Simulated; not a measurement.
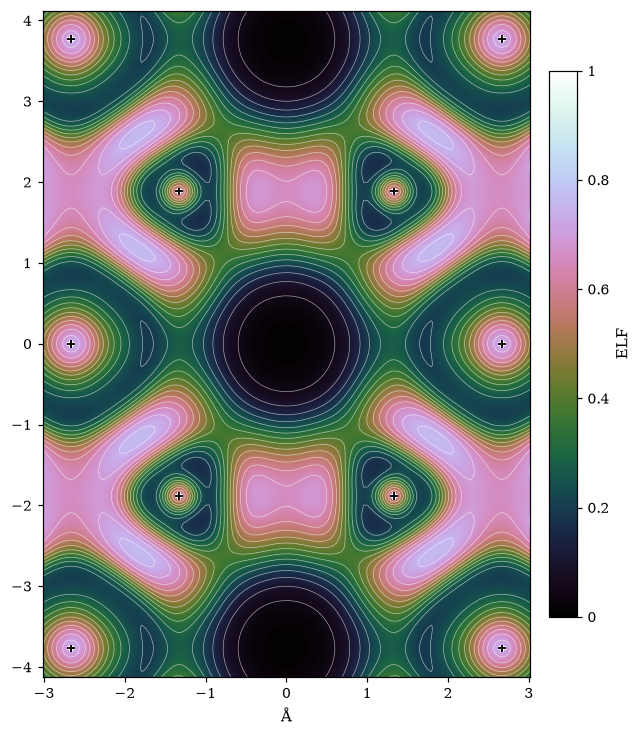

The ELF on a plane through atoms (crosses mark nuclei in the plane).

Level of theory: Kohn-Sham DFT of a periodic cell, r2SCAN, built-in PAW.

Candidates:
A. Si₂Ni, a = 5.33 Å, b = 5.33 Å, c = 5.33 Å, α = 90.00°, β = 90.00°, γ = 90.00°. Space group Fm-3m; computed pressure about 5 GPa in this cell; the program warned that a starting moment wasn't kept; spin-polarised, but the moments vanished.
B. HfO₂, a = 5.08 Å, b = 5.08 Å, c = 5.08 Å, α = 90.00°, β = 90.00°, γ = 90.00°. Space group Fm-3m; computed pressure about −3 GPa in this cell.
C. YbAl₃, a = 4.23 Å, b = 4.23 Å, c = 4.23 Å, α = 90.00°, β = 90.00°, γ = 90.00°. Space group Pm-3m; a cell that goes back to a database of computed crystals (as listed there, or changed since), not necessarily the ambient phase; no Hubbard U on the f states and no spin–orbit coupling; the program warned that a starting moment wasn't kept; spin-polarised, but the moments vanished.

Which candidate gave the map?

Answer. Candidate A: Si₂Ni on the (110) plane of the conventional cell, which holds Ni and Si. Si–Ni (2.31 Å): the ELF peaks at about 0.75 in the valence shell of Si, 0.9 Å from its nucleus, and is about 0.55 at the midpoint.

Cost: 3 timed runs behind this (r2SCAN single point; inputs of 3 to 4 atoms) took 3 to 9.9 s of wall time each, on 1 to 2 threads of various Arm Neoverse and Intel Xeon processors. Launch command of the longest: `dft run input.yaml --threads 2 --pin off --max-ram 5632MiB --backend cpu --events-out ev --progress --plain --runs-dir out`. The hosts were shared with other jobs. The program was a development build.
